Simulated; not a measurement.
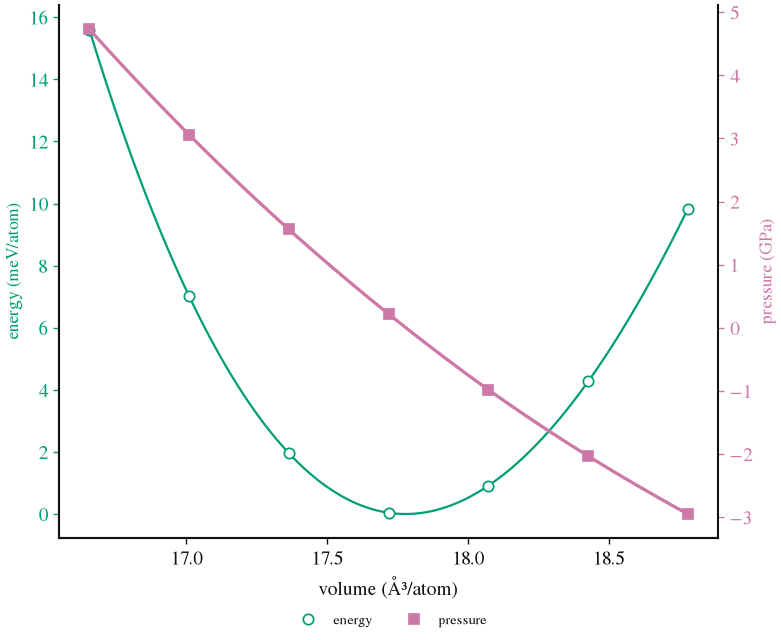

How it was computed, with an electronic-structure code: all-electron LAPW DFT, no spin polarisation; energies at scaled volumes of the given cell, shape and fractions fixed, counted from the fit's minimum, third-order Birch-Murnaghan fit. Level: r2SCAN.

```csv
setting,value
k mesh,13×13×13
occupations,Fermi–Dirac
smearing width,0.05 eV
potentials,"all electron LAPW, scalar relativistic"
program settings,basis error eV/atom 0.001
```

Structure:
```
Ga
1.0
    -1.38440    1.38440    2.31122
     1.38440   -1.38440    2.31122
     1.38440    1.38440   -2.31122
Ga
1
Direct
  0.00000 0.00000 0.00000
```

Figure. Energy and pressure against volume for Ga, space group I4/mmm (No. 139).

A third-order Birch–Murnaghan fit gives V0 = 17.78 Å³/atom, B0 = 62 GPa and B′ = 4.9. The energy is 15.60 meV/atom at volume 16.66 Å³/atom and 9.83 meV/atom at 18.78 Å³/atom; the lowest computed point is at volume 17.72 Å³/atom (0.03 meV/atom). The pressure falls from 4.73 GPa at volume 16.66 Å³/atom to −2.95 GPa at 18.78 Å³/atom, and changes sign near 17.78 Å³/atom.

Caveats: the atomic fractions, and in a volume scan the shape, are frozen while scaling, which makes layered, chain and framework solids too stiff.

A run of the r2SCAN equation of state behind this took 81 s of wall time on one thread of Arm Neoverse V2. The host was shared, so the time is rough. The program was a development build.
